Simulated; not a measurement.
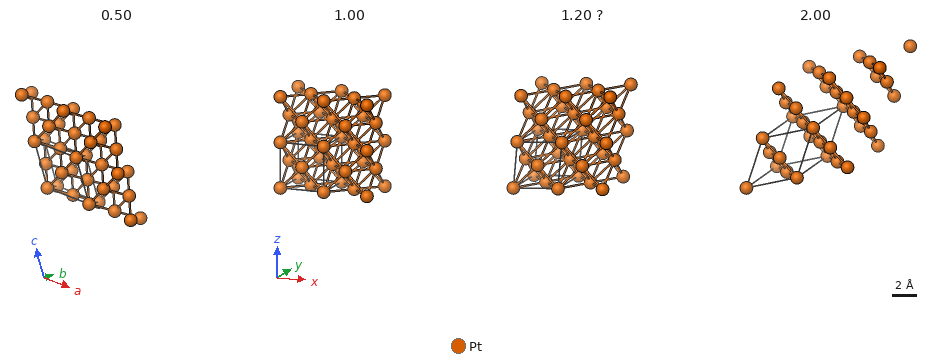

A scan of crystalline Pt (Fm-3m): the ratio of the cell's length along [111] to its lengths across, counted as 1 for the reference, is changed at fixed volume (a trigonal path), with the atoms kept at their fractional coordinates. x, y and z are the Cartesian axes of the input. Style: ball-and-stick. Shown: the conventional cell (4 times the calculation's cell), repeated 2 × 1 × 2 with one cell outlined, slightly off an axis. Lengths and directions refer to the drawn axes.

Method: DFT r2SCAN, scalar-relativistic, plane waves, PAW. Set-up: plane-wave cutoff 500 eV; k-point mesh 24 × 24 × 24; occupations gaussian; smearing width 0.15 eV; no spin polarisation. Energies (free energies at the smearing named) are counted from the cell as listed in its source, which wasn't relaxed.

```json
{"axial ratio over its reference value": "0.50", "energy change (meV/atom)": "783"}
{"axial ratio over its reference value": "0.60", "energy change (meV/atom)": "752"}
{"axial ratio over its reference value": "0.71", "energy change (meV/atom)": "522"}
{"axial ratio over its reference value": "0.85", "energy change (meV/atom)": "133"}
{"axial ratio over its reference value": "1.00", "energy change (meV/atom)": "0"}
{"axial ratio over its reference value": "1.20", "energy change (meV/atom)": "?"}
{"axial ratio over its reference value": "1.41", "energy change (meV/atom)": "868"}
{"axial ratio over its reference value": "1.70", "energy change (meV/atom)": "2426"}
{"axial ratio over its reference value": "2.00", "energy change (meV/atom)": "4957"}
```

### Estimate the missing energy from the other rows, and compare with the calculation.

A straight line between the two neighbours gives 423 meV/atom. A cubic through the four nearest rows (0.85, 1.00, 1.41, 1.70) gives, with Lagrange weights, (−0.2941)(133) + (0.8537)(0) + (0.5257)(868) + (−0.0852)(2426) = 210 meV/atom. The calculation gives 194 meV/atom, so the cubic is 16 meV/atom too high and the straight line 229 meV/atom too high, as the curve bends upwards here.

The whole profile:

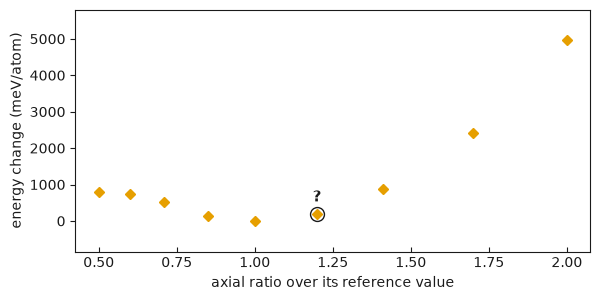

Timing: 9 of the runs behind this (r2SCAN single point) took 11 to 42 s of wall time each (median 31 s), on one thread of Intel Xeon Platinum 8259CL (Skylake/Cascade Lake). Launch command: `dft run input.yaml --threads 1 --pin off --max-ram 2560MiB --backend cpu --events-out ev --progress --plain --runs-dir out`. The hosts were shared with other jobs. The program was a development build.
